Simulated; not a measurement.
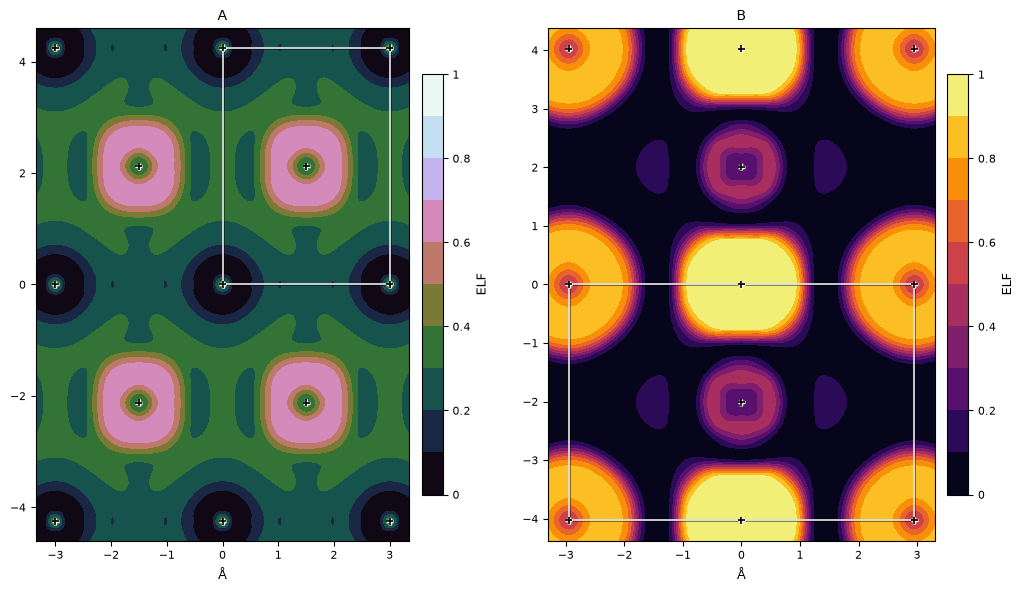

The ELF of 2 systems, each on a plane through atoms (crosses mark nuclei in the plane).

Level of theory: DFT r2SCAN, scalar-relativistic, plane waves, PAW.

System 1: GaIr, the (011) plane of the conventional cell. Space group Pm-3m; computed pressure about 6 GPa in this cell; computed without spin polarisation.

```
Ga Ir
1.0
     3.00400    0.00000    0.00000
     0.00000    3.00400    0.00000
     0.00000    0.00000    3.00400
Ga Ir
1 1
Direct
  0.00000 0.00000 0.00000
  0.50000 0.50000 0.50000
```

System 2: KMgH3, the (100) plane of the conventional cell. Space group Cmmm; changed on purpose from its base cell (strain +0.0750 x Voigt [0, 0, 0, 0, 0, 1], atoms carried along).

```
K Mg H
1.0
     3.87406   -3.87406    0.00000
     4.17594    4.17594    0.00000
     0.00000    0.00000    4.02500
K Mg H
2 2 6
Direct
  0.00000 0.00000 0.00000
  0.50000 0.50000 0.00000
  0.50000 0.00000 0.50000
  0.00000 0.50000 0.50000
  0.75000 0.25000 0.50000
  0.25000 0.75000 0.50000
  0.25000 0.25000 0.50000
  0.75000 0.75000 0.50000
  0.50000 0.00000 0.00000
  0.00000 0.50000 0.00000
```

> Which map belongs to which system?

Panel A is system 1, GaIr: the plane holds Ga and Ir. Ga–Ir (2.60 Å): the ELF is about 0.35 at the midpoint. Panel B is system 2, KMgH3: the plane holds K, Mg and H. Mg–H (2.01 Å): the ELF climbs to about 1 towards the hydrogen; a hydride-like H with a filled shell, bound largely ionically.

Run times: of two timed runs behind this (r2SCAN single point; inputs of 2 to 5 atoms), the shorter took 9.5 s of wall time and the longer 11 s, on one thread of Arm Neoverse V1 or Arm Neoverse V2. Launch command: `dft run input.yaml --threads 1 --pin off --max-ram 2560MiB --backend cpu --events-out ev --progress --plain --runs-dir out`. The hosts were shared with other jobs. The program was a development build.
